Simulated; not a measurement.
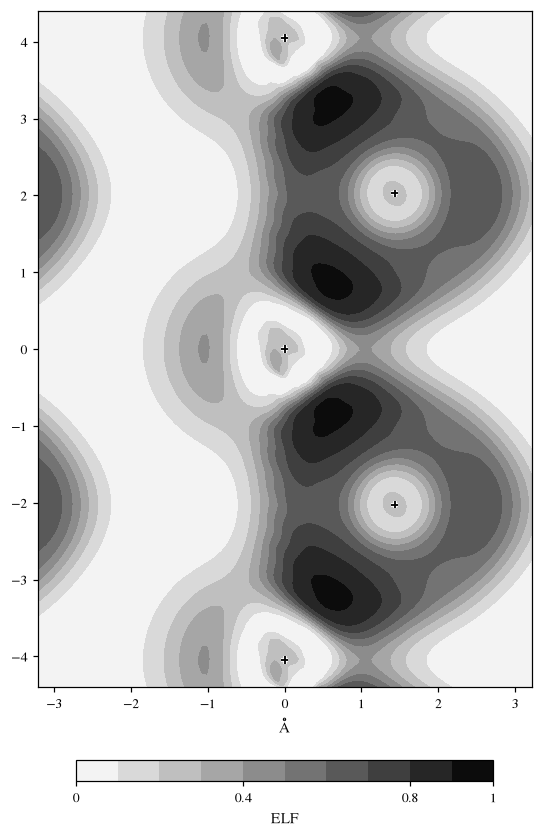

The electron localisation function on a plane through atoms (crosses mark nuclei in the plane).

Theory: DFT PBE, scalar-relativistic, plane waves, PAW.

Candidates:
A. AlAs, a = 5.73 Å, b = 5.73 Å, c = 5.73 Å, α = 90.00°, β = 90.00°, γ = 90.00°. Space group F-43m.
B. Al$_{8}$Ga$_{8}$P$_{16}$H (cell charge −1, with a compensating background) (cell with a defect), a = 9.54 Å, b = 9.54 Å, c = 9.54 Å, α = 109.43°, β = 109.43°, γ = 109.55°. 

> Which candidate gave the map?

Candidate A: AlAs on the (011) plane of the conventional cell, which holds Al and As. Al–As (2.48 Å): the ELF peaks at about 0.90 between the atoms; localised, covalent bonding.

Of two timed runs behind this, the shorter took 9 s of wall time and the longer 1.8 min, on 1 to 4 threads of Arm Neoverse V1 or Arm Neoverse V2. Shared hosts; development build.
